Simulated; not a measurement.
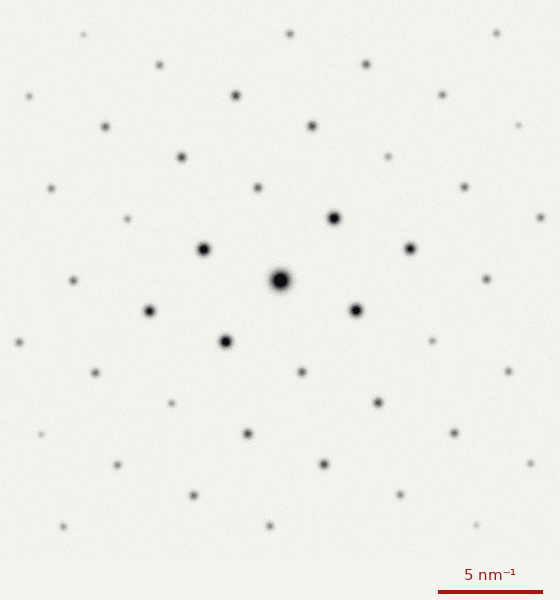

Computed electron diffraction pattern, 100 kV, single scattering only, B = 0.5 Å².

Candidate phases (model or computed cells):
A. GaAs, space group F-43m (No. 216), a = 5.69 Å
B. TiO2, space group P4_2/mnm (No. 136), a = 4.591 Å, c = 2.939 Å
C. InSb, space group F-43m (No. 216), a = 6.54 Å
D. SiC, space group F-43m (No. 216), a = 4.38 Å

Question: Identify the phase and the zone axis.

Answer: Candidate D (SiC), along [110] or an equivalent direction. The spots form a centred rectangular net with both shortest vectors at d = 2.53 Å, 70.5° apart. They index as -1 1 -1 and -1 1 1; no zone of the other candidates with indices up to 3 has this net.

Cost: 4 timed runs behind this took 0.97 to 29 s of wall time each, on 4 threads of Intel Xeon at 2.5 GHz (Skylake/Cascade Lake). Shared hosts; development build.
